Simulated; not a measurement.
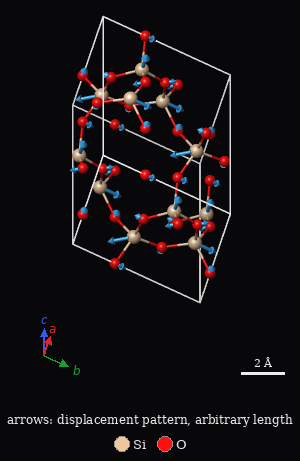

Phonons of solid SiO$_{2}$, space group R32 (No. 155), at the zone centre. The optical levels lie at 40, 147 (×2), 285 (×2), 319, 344, 365 (×2), 404 (×2), 437, 570, 713 (×2), 809 (×2), 829, 1026, 1042 (×2), 1093, 1160 (×2) cm⁻¹. One mode is drawn. The blue arrows give the relative displacements of the atoms. A ball-and-stick model of the conventional cell (3 times the calculation's cell), seen from a free direction. Lengths and directions refer to the drawn axes.

Level of theory: DFT LDA, scalar-relativistic, plane waves, PAW. Set-up: plane-wave cutoff 420 eV; k-point mesh 6 × 6 × 6; occupations gaussian; smearing width 0.05 eV; no spin polarisation.

Frequencies are those without the non-analytic (LO–TO) term.

### To which level does it belong?

The level at 829 cm⁻¹. This is the A₁ mode, optical level 12 of 16, counted from below, Raman-active by symmetry. Atoms of one kind move against one another, with no net shift of any sublattice; the kinetic energy is shared as Si 86 %, O 14 %.

A run of the LDA phonon calculation behind this took 2.6 min of wall time on 2 threads of Intel Xeon Platinum 8259CL (Skylake/Cascade Lake), with a peak memory of 0.73 GiB. The host was shared, and the program was a development build.
